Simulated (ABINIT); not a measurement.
## Run report: TaS$_{2}$, optical-spectrum calculation (part 2 of 2)

TaS$_{2}$ (P-3m1, 3 atoms in the cell); Kohn-Sham DFT of a periodic cell, PBE, PseudoDojo NC SR PBE v0.4.1 standard, no spin polarisation (ABINIT 10.8.3); cutoff 680.28 eV, 10×10×6 k-mesh, fermi-dirac of 0.05 eV. The structure derives from an entry of the Crystallography Open Database.

**Output, continued**
```
 cartesian forces (eV/Angstrom) at end:
    1      0.00000000000000     0.00000000000000    -0.00000000000000
    2      0.00000000000000    -0.00000000000000    -1.21047006651072
    3     -0.00000000000000     0.00000000000000     1.21047006651072
 frms,max,avg= 5.7062106E-01 1.2104701E+00   0.000E+00  0.000E+00  0.000E+00 e/A
 length scales=  6.330582521791  6.330582521791 11.073795097820 bohr
              =  3.350000000000  3.350000000000  5.860000000000 angstroms
 Fermi (or HOMO) energy (hartree) =   0.28849   Average Vxc (hartree)=  -0.39485
 Eigenvalues (hartree) for nkpt=  66  k points:
 kpt#   1, nband= 17, wtk=  0.00333, kpt=  0.0000  0.0000  0.0833 (reduced coord)
  -2.23959   -1.00752   -1.00630   -1.00630   -0.26856   -0.19378    0.03371    0.13123
   0.13123    0.23134    0.25791    0.25791    0.28939    0.28939    0.30351    0.43928
   0.43928
      occupation numbers for kpt#   1
   2.00000    2.00000    2.00000    2.00000    2.00000    2.00000    2.00000    2.00000
   2.00000    2.00000    2.00000    2.00000    0.76016    0.76016    0.00057    0.00000
   0.00000
 prteigrs : prtvol=0 or 1, do not print more k-points.

--- !EnergyTerms
iteration_state     : {dtset: 1, }
comment             : Components of total free energy in Hartree
kinetic             :  2.49814974342227E+01
hartree             :  2.01984829290468E+01
xc                  : -2.12183455017728E+01
Ewald energy        : -5.53521930584921E+01
psp_core            :  2.58382422845808E+00
local_psp           : -6.61742884701705E+01
non_local_psp       :  7.69491900105161E+00
internal            : -8.72861034376562E+01
'-kT*entropy'       : -4.34903009394495E-04
total_energy        : -8.72865383406655E+01
total_energy_eV     : -2.37518770886248E+03
band_energy         : -9.45694238626711E+00
...

 Cartesian components of stress tensor (hartree/bohr^3)
  sigma(1 1)= -2.47923900E-04  sigma(3 2)=  0.00000000E+00
  sigma(2 2)= -2.47923900E-04  sigma(3 1)=  0.00000000E+00
  sigma(3 3)= -4.12365136E-04  sigma(2 1)=  0.00000000E+00

-Cartesian components of stress tensor (GPa)         [Pressure=  8.9068E+00 GPa]
- sigma(1 1)= -7.29417296E+00  sigma(3 2)=  0.00000000E+00
- sigma(2 2)= -7.29417297E+00  sigma(3 1)=  0.00000000E+00
- sigma(3 3)= -1.21322012E+01  sigma(2 1)=  0.00000000E+00

================================================================================
== DATASET  2 ==================================================================

--- !DatasetInfo
iteration_state: {dtset: 2, }
dimensions: {natom: 3, nkpt: 66, mband: 24, nsppol: 1, nspinor: 1, nspden: 1, mpw: 2317, }
cutoff_energies: {ecut:  25.0, pawecutdg:  -1.0, }
electrons: {nelect:   2.50000000E+01, charge:   0.00000000E+00, occopt:   3.00000000E+00, tsmear:   1.83746611E-03, }
meta: {optdriver: 0, ionmov: 0, optcell: 0, iscf: -3, paral_kgb: 0, }
...

 mkfilename : getden/=0, take file _DEN from output of DATASET   1.

 Exchange-correlation functional for the present dataset will be:
  GGA: Perdew-Burke-Ernzerhof functional - ixc=11
  J.P.Perdew, K.Burke, M.Ernzerhof, PRL 77, 3865 (1996)

 Real(R)+Recip(G) space primitive vectors, cartesian coordinates (Bohr,Bohr^-1):
 R(1)=  6.3305825  0.0000000  0.0000000  G(1)=  0.1579633  0.0912002  0.0000000
 R(2)= -3.1652913  5.4824453  0.0000000  G(2)=  0.0000000  0.1824004  0.0000000
 R(3)=  0.0000000  0.0000000 11.0737951  G(3)=  0.0000000  0.0000000  0.0903033
 Unit cell volume ucvol=  3.8433901E+02 bohr^3
 Angles (23,13,12)=  9.00000000E+01  9.00000000E+01  1.20000000E+02 degrees

 getcut: wavevector=  0.0000  0.0000  0.0000  ngfft=  30  30  50
         ecut(hartree)=     25.000   => boxcut(ratio)=   2.00603
--------------------------------------------------------------------------------

================================================================================

--- !BeginCycle
iteration_state: {dtset: 2, }
solver: {iscf: -3, nstep: 120, nline: 4, wfoptalg: 0, }
tolerances: {tolwfr: 1.00E-12, }
...

     iter   Etot(hartree)      deltaE(h)  residm     vres2
 Non-SCF case, kpt    1 (  0.00000  0.00000  0.08333), residuals and eigenvalues=
  3.96E-13  5.06E-13  5.48E-13  1.42E-13  2.71E-13  8.63E-13  2.58E-13  6.02E-13
  3.21E-13  2.54E-13  7.89E-13  6.08E-13  4.80E-13  1.84E-13  9.27E-13  6.88E-13
  6.39E-13  4.60E-13  9.04E-13  7.51E-13  2.39E-12  4.77E-10  4.06E-06  5.26E-05
 -2.2396E+00 -1.0075E+00 -1.0063E+00 -1.0063E+00 -2.6856E-01 -1.9378E-01
  3.3707E-02  1.3123E-01  1.3123E-01  2.3134E-01  2.5791E-01  2.5791E-01
  2.8939E-01  2.8939E-01  3.0351E-01  4.3928E-01  4.3928E-01  4.7765E-01
  4.9667E-01  6.1541E-01  6.1541E-01  7.0207E-01  7.5367E-01  7.8168E-01
 prteigrs : prtvol=0 or 1, do not print more k-points.

--- !ResultsGS
iteration_state: {dtset: 2, }
comment   : Summary of ground state results
lattice_vectors:
- [  6.3305825,   0.0000000,   0.0000000, ]
- [ -3.1652913,   5.4824453,   0.0000000, ]
- [  0.0000000,   0.0000000,  11.0737951, ]
lattice_lengths: [   6.33058,    6.33058,   11.07380, ]
lattice_angles: [ 90.000,  90.000, 120.000, ] # degrees, (23, 13, 12)
lattice_volume:   3.8433901E+02
convergence: {deltae:  0.000E+00, res2:  0.000E+00, residm:  9.996E-13, diffor:  0.000E+00, }
etotal    :  -8.72865383E+01
entropy   :   0.00000000E+00
fermie    :   2.88492278E-01
cartesian_stress_tensor: null
pressure_GPa: null
xred      :
- [  0.0000E+00,   0.0000E+00,   0.0000E+00, Ta]
- [  6.6667E-01,   3.3333E-01,   7.5000E-01,  S]
- [  3.3333E-01,   6.6667E-01,   2.5000E-01,  S]
cartesian_forces: null
force_length_stats: {min: null, max: null, mean: null, }
...

 Integrated electronic density in atomic spheres:
 ------------------------------------------------
 Atom  Sphere_radius  Integrated_density
    1        2.00000          9.19009257
    2        2.00000          3.99136166
    3        2.00000          3.99136166
================================================================================

 ----iterations are completed or convergence reached----

 Mean square residual over all n,k,spin=   55.303E-14; max=  99.962E-14
 reduced coordinates (array xred) for    3 atoms
       0.000000000000      0.000000000000      0.000000000000
       0.666666666667      0.333333333333      0.750000000000
       0.333333333333      0.666666666667      0.250000000000

 cartesian coordinates (angstrom) at end:
    1      0.00000000000000     0.00000000000000     0.00000000000000
    2      1.67500000000000     0.96706170091000     4.39500000000000
    3     -0.00000000000000     1.93412340182000     1.46500000000000
 length scales=  6.330582521791  6.330582521791 11.073795097820 bohr
              =  3.350000000000  3.350000000000  5.860000000000 angstroms
 Eigenvalues (hartree) for nkpt=  66  k points:
 kpt#   1, nband= 24, wtk=  0.00333, kpt=  0.0000  0.0000  0.0833 (reduced coord)
  -2.23959   -1.00752   -1.00630   -1.00630   -0.26856   -0.19378    0.03371    0.13123
   0.13123    0.23134    0.25791    0.25791    0.28939    0.28939    0.30351    0.43928
   0.43928    0.47765    0.49667    0.61541    0.61541    0.70207    0.75367    0.78168
      occupation numbers for kpt#   1
   2.00000    2.00000    2.00000    2.00000    2.00000    2.00000    2.00000    2.00000
   2.00000    2.00000    2.00000    2.00000    0.76016    0.76016    0.00057    0.00000
   0.00000    0.00000    0.00000    0.00000    0.00000    0.00000    0.00000    0.00000
 prteigrs : prtvol=0 or 1, do not print more k-points.

--- !EnergyTerms
iteration_state     : {dtset: 2, }
comment             : Components of total free energy in Hartree
kinetic             :  2.49814972693998E+01
hartree             :  2.01984829290469E+01
xc                  : -2.12183455017728E+01
Ewald energy        : -5.53521930584921E+01
psp_core            :  2.58382422845808E+00
local_psp           : -6.61742884701705E+01
non_local_psp       :  7.69491891596409E+00
internal            : -8.72861036875665E+01
'-kT*entropy'       : -4.34902976652443E-04
total_energy        : -8.72865385905432E+01
...

--- !EnergyTermsDC
iteration_state     : {dtset: 2, }
comment             : '"Double-counting" decomposition of free energy'
band_energy         : -9.45694231840917E+00
Ewald energy        : -5.53521930584921E+01
psp_core            :  2.58382422845808E+00
xc_dc               : -2.50607922892385E+01
internal            : -8.72861034376816E+01
'-kT*entropy'       : -4.34902976652443E-04
total_energy_dc     : -8.72865383406583E+01
...

================================================================================
== DATASET  3 ==================================================================

--- !DatasetInfo
iteration_state: {dtset: 3, }
dimensions: {natom: 3, nkpt: 66, mband: 20, nsppol: 1, nspinor: 1, nspden: 1, mpw: 2317, }
cutoff_energies: {ecut:  25.0, pawecutdg:  -1.0, }
electrons: {nelect:   2.50000000E+01, charge:   0.00000000E+00, occopt:   3.00000000E+00, tsmear:   1.83746611E-03, }
meta: {optdriver: 8, wfk_task: 7, }
...

 mkfilename : getwfk/=0, take file _WFK from output of DATASET   2.

 Exchange-correlation functional for the present dataset will be:
  GGA: Perdew-Burke-Ernzerhof functional - ixc=11
  J.P.Perdew, K.Burke, M.Ernzerhof, PRL 77, 3865 (1996)

--------------------------------------------------------------------------------

 Computation of velocity matrix elements (DDK)

 Parameters extracted from the Abinit header:
    ecut:     25.0
    nkpt:    600
    mband:   24
    nsppol:  1
    nspinor: 1
    useylm:  0
    inclvkb: 2
    bmin: 1, bmax: 24
    Computing diagonal and off-diagonal matrix elements
    Between band index bmin: 1, bmax: 24

== END DATASET(S) ==============================================================
================================================================================

 -outvars: echo values of variables after computation  --------
            acell      6.3305825218E+00  6.3305825218E+00  1.1073795098E+01 Bohr
           etotal1    -8.7286538341E+01
           etotal2    -8.7286538341E+01
           etotal3     0.0000000000E+00
            fcart1     5.6711900027E-29  3.2742630746E-29 -0.0000000000E+00
                       5.6711900027E-29 -1.6371315373E-28 -2.3539894934E-02
                      -1.1342380005E-28  1.3097052298E-28  2.3539894934E-02
            fcart3     0.0000000000E+00  0.0000000000E+00  0.0000000000E+00
                       0.0000000000E+00  0.0000000000E+00  0.0000000000E+00
                       0.0000000000E+00  0.0000000000E+00  0.0000000000E+00
            rprim      1.0000000000E+00  0.0000000000E+00  0.0000000000E+00
                      -5.0000000000E-01  8.6602540380E-01  0.0000000000E+00
                       0.0000000000E+00  0.0000000000E+00  1.0000000000E+00
           strten1    -2.4792389981E-04 -2.4792390004E-04 -4.1236513641E-04
                       0.0000000000E+00  0.0000000000E+00  0.0000000000E+00
           strten3     0.0000000000E+00  0.0000000000E+00  0.0000000000E+00
                       0.0000000000E+00  0.0000000000E+00  0.0000000000E+00
           xangst      0.0000000000E+00  0.0000000000E+00  0.0000000000E+00
                       1.6750000000E+00  9.6706170091E-01  4.3950000000E+00
                      -3.2693021784E-17  1.9341234018E+00  1.4650000000E+00
             xred      0.0000000000E+00  0.0000000000E+00  0.0000000000E+00
                       6.6666666667E-01  3.3333333333E-01  7.5000000000E-01
                       3.3333333333E-01  6.6666666667E-01  2.5000000000E-01
 Calculation completed.
```

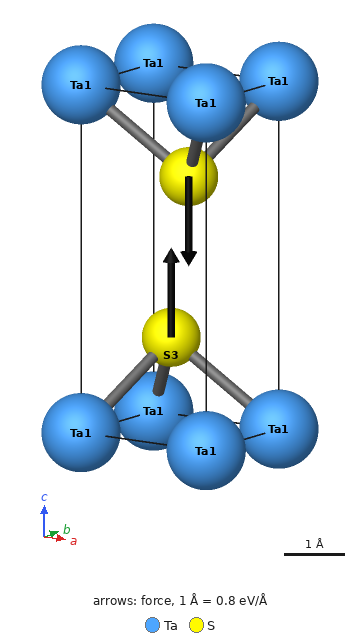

Forces on the atoms as black arrows (ball-and-stick view of the cell of the calculation, seen slightly off an axis; atoms are numbered from 1 in the order of the input). The largest act on S2, S3 (1.21 eV/Å). The geometry is not a stationary point of this energy.

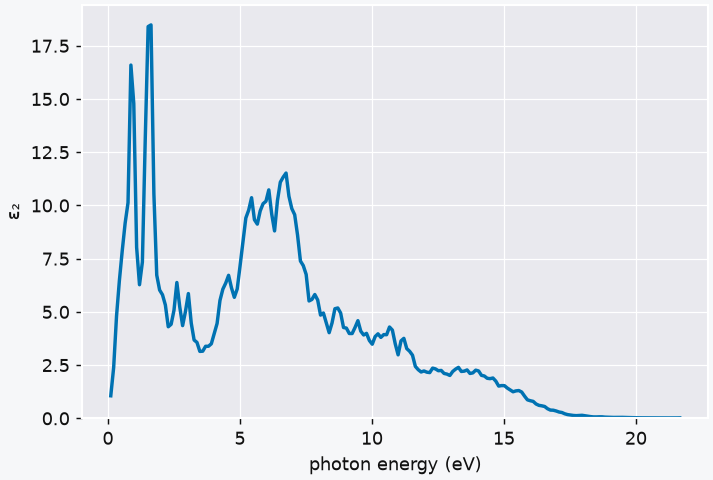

Imaginary part of the dielectric function (first component that the program prints). The highest peak, 18.5, lies at 1.63 eV.

This output came from the following input.

**Input**
```
# Datasets
ndtset 3

# Pseudopotentials
pp_dirpath "./"
pseudos "Ta.upf, S.upf"

# Structure
acell 3.35 3.35 5.86 Angstrom
rprim
     1.0000000000     0.0000000000     0.0000000000
    -0.5000000000     0.8660254038     0.0000000000
     0.0000000000     0.0000000000     1.0000000000
ntypat 2
znucl 73 16
natom 3
typat 1 2 2
xred
            0.0            0.0            0.0
            2/3            1/3            3/4
            1/3            2/3            1/4

# Plane-wave basis
ecut 680.284656 eV

# k points
ngkpt 10 10 6
nshiftk 1
shiftk 0.0 0.0 0.5
istwfk *1

# Exchange and correlation
ixc 11

# Bands and occupations
occopt 3
tsmear 0.05 eV

# SCF cycle
nstep 80

# Output
iomode 3
prteig 0
prtebands 0

# Dataset 1: ground state
nband1 17
tolvrs1 1.0e-12
prtden1 1
prtwf1 0
kptopt1 1

# Dataset 2: empty bands at fixed density
iscf2 -3
getden2 1
nband2 24
nbdbuf2 4
tolwfr2 1.0e-12
nstep2 120
prtden2 0
kptopt2 1

# Dataset 3: wave functions and velocity matrix elements in the full zone
optdriver3 8
wfk_task3 "wfk_optics_fullbz"
getwfk3 2
nband3 20
kptopt3 1
prtevk3 1
inclvkb3 2
```

**File optic.abi**
```
&FILES
 ddkfile_1 = 'runo_DS3_1_EVK.nc',
 ddkfile_2 = 'runo_DS3_2_EVK.nc',
 ddkfile_3 = 'runo_DS3_3_EVK.nc',
 wfkfile = 'runo_DS3_WFK.nc'
/
&PARAMETERS
 broadening = 0.003675,
 domega = 0.002,
 maxomega = 0.8,
 scissor = 0.000000,
 tolerance = 0.002
/
&COMPUTATIONS
 num_lin_comp = 2,
 lin_comp = 11,33,
 num_nonlin_comp = 0
/
```

Run as:
```bash
abinit run.abi > log 2>&1
optic optic.abi > optic.log 2>&1
```

**Summary**

```tsv
quantity	value
outcome	converged
space group (tolerance 0.01 Å)	P-3m1 (164)
electrons treated	25
free energy	−2375.1877 eV
Fermi energy	7.850 eV
gap on the k-point mesh	none (metallic)
pressure	8.91 GPa
largest force (length of the vector)	1.210 eV/Å
hardware	1 thread of Arm Neoverse V2, 24 GiB of memory available, shared host
```

Points of doubt noted for this run: cutoff too low for stress; no intraband term. Spin–orbit coupling is left out, which matters for Ta. The cell holds an odd number of electrons but the run has no spin polarisation. The cell is under a pressure of 8.9 GPa at this level, so it is not at its volume of zero pressure.
